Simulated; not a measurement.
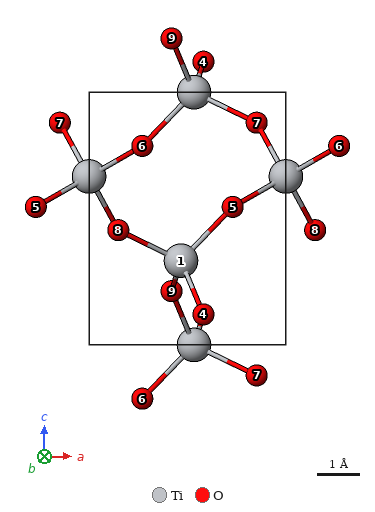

Solid TiO2 (set up in P3_121), before the relaxation. A ball-and-stick model of the cell of the calculation, seen along the b axis.

The run lets the atoms move in a fixed cell, from this start: strain = -0.02. The cell is held at a strain of −2.0 % (one member of a series).

These are results of Kohn-Sham DFT of a periodic cell, PBE, built-in PAW, not measurements.

Input file:
```yaml
crystal:
  lattice:
    - [5.4705782808, 0.0, 0.0]
    - [-2.7352891404, 4.7376597645, 0.0]
    - [0.0, 0.0, 6.08246788]
  atoms:
    - { symbol: Ti, position: [0.46693675, 0.0, 0.3333333333] }
    - { symbol: Ti, position: [0.0, 0.46693675, 0.6666666667] }
    - { symbol: Ti, position: [0.53306325, 0.53306325, 0.0] }
    - { symbol: O, position: [0.58106572, 0.85143318, 0.1206639333] }
    - { symbol: O, position: [0.72963254, 0.14856682, 0.5460027333] }
    - { symbol: O, position: [0.27036746, 0.41893428, 0.7873306] }
    - { symbol: O, position: [0.85143318, 0.58106572, 0.8793360667] }
    - { symbol: O, position: [0.14856682, 0.72963254, 0.4539972667] }
    - { symbol: O, position: [0.41893428, 0.27036746, 0.2126694] }
hamiltonian:
  xc: pbe
  pseudopotentials: { kind: paw }
kpoints:
  mp_grid: { grid: [5, 5, 4] }
scf:
  occupations: { method: fermi_dirac, width: 0.05 }
output:
  forces: true
  stress: true
  eigenvalues: true
relax:
  f_tol: 0.01
  max_steps: 40
```

Launched with:
```bash
dft run input.yaml --threads 4 --pin off --max-ram 11264MiB --backend cpu --events-out ev --progress --plain --runs-dir out
```

> Where does the relaxation end?

The energy falls by 0.122 eV per cell of the calculation in 4 geometry steps. The largest force component goes from 0.47 to 0.00057 eV/Å. The largest moves, 0.097 Å, are those of O4, O5, O6, O7, O8 and O9. O8 goes roughly along [−3 −2 −2]. Largest moves by element: O 0.097 Å, Ti 0.038 Å. The cell doesn't change. Some distances before and after: Ti1–O8 1.784 → 1.815 Å, Ti1–O4 1.798 → 1.819 Å. Among the angles between lasting bonds that change: Ti2–O6–Ti3 145.3° → 141.0°. The space group stays P3_121 (No. 152). Cost: 12 s on 4 threads of Arm Neoverse V2 (shared host), peak memory 0.52 GiB.

The end point in the same view:

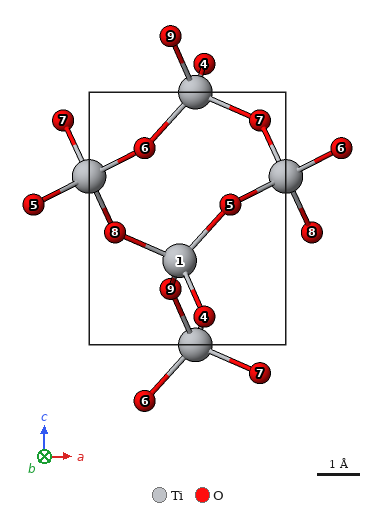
